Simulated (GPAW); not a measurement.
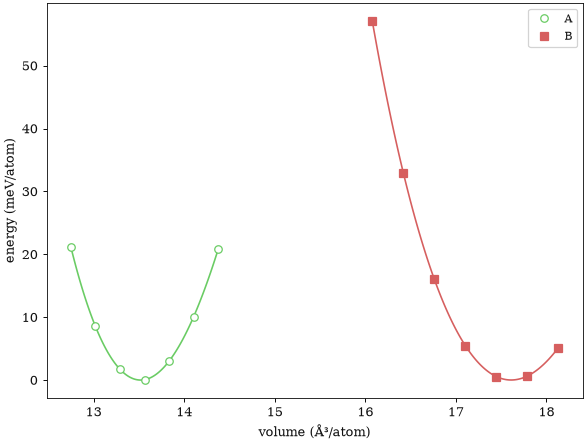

The figure compares two calculations of the energy against volume, each curve from its own zero. The first is for NiS, space group P6_3/mmc (No. 194).

The cell holds 4 atoms.

Computed with GPAW 26.7.0: PAW DFT in plane waves, on a grid or in atomic orbitals, collinear spins; energies at scaled volumes of the given cell, shape and fractions fixed, counted from the fit's minimum, third-order Birch-Murnaghan fit. Level: PBE, collinear spin.

```tsv
setting	value
k mesh	9×9×5
occupations	Fermi–Dirac
smearing width	0.05 eV
potentials	GPAW PAW data sets (gpaw data 1.2.1)
wave cutoff	600 eV
program settings	basis pw
```

In the second, S is replaced by Sb on all its sites, which gives NiSb in the same structure.

Which of A and B is the second calculation, and what did the change do?

B. The equilibrium volume rises from 13.52 to 17.61 Å³/atom (+30 %) and the bulk modulus falls from 138 to 114 GPa (−17 %).

For both, limits of the calculation: the atomic fractions, and in a volume scan the shape, are frozen while scaling, which makes layered, chain and framework solids too stiff.

V0 and the bulk modulus come from third-order Birch–Murnaghan fits.

Time and hardware: of two timed runs behind this (PBE equation of state; inputs of 4 atoms), the shorter took 19 min of wall time and the longer 27 min, on one thread of Arm Neoverse V2. The hosts were shared with other jobs, which can slow a run.
